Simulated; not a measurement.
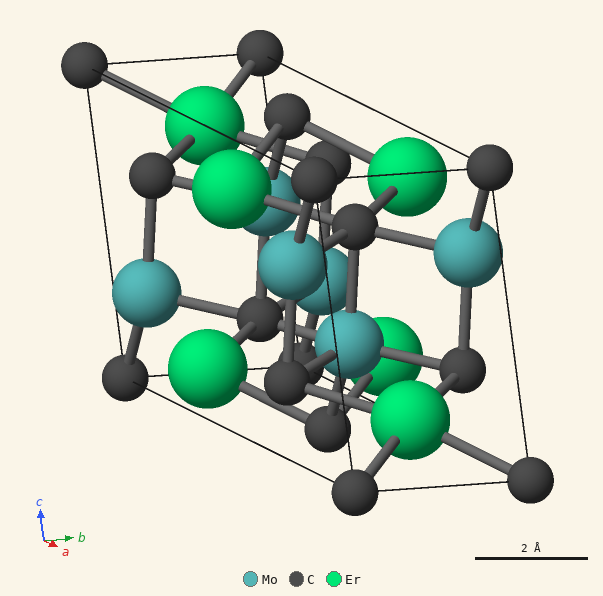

Crystal structure, ball-and-stick style, seen slightly off an axis. Lines trace the edges of the conventional unit cell.

Size of the cell: a = 11.705 Å, b = 3.350 Å, c = 5.708 Å, α = 90.00°, β = 111.28°, γ = 90.00°.

A stick is drawn for C–Er up to 3.06 Å, C–Mo up to 2.71 Å (cut-off distances).

> What is the formula unit?

Er2Mo2C3. The cell holds 4 Er, 4 Mo, 6 C, counting shared atoms by their share.

> Which space group does it belong to?

C2/m (No. 12), with Mo on 4i, C on 2a, Er on 4i and C on 4i.

> What are the neighbours of Mo?

Four C at about 2.1 to 2.2 Å. Not all metal-metal contacts are counted.

> How far does the bonding extend?

The bonds build a three-dimensional framework.

Note that this is a structure as deposited in the Crystallography Open Database, scaled to 103.8 % of the listed volume, and that it hasn't been relaxed. It went into a calculation with the program.

At this level of theory the cell isn't at rest (stretched, at -6 GPa), so its distances can differ from those at equilibrium, the more so the softer the solid.

Run time: the run behind this (7 atoms in its input) took 13 min of wall time on one thread (processor not recorded). The program was a development build.
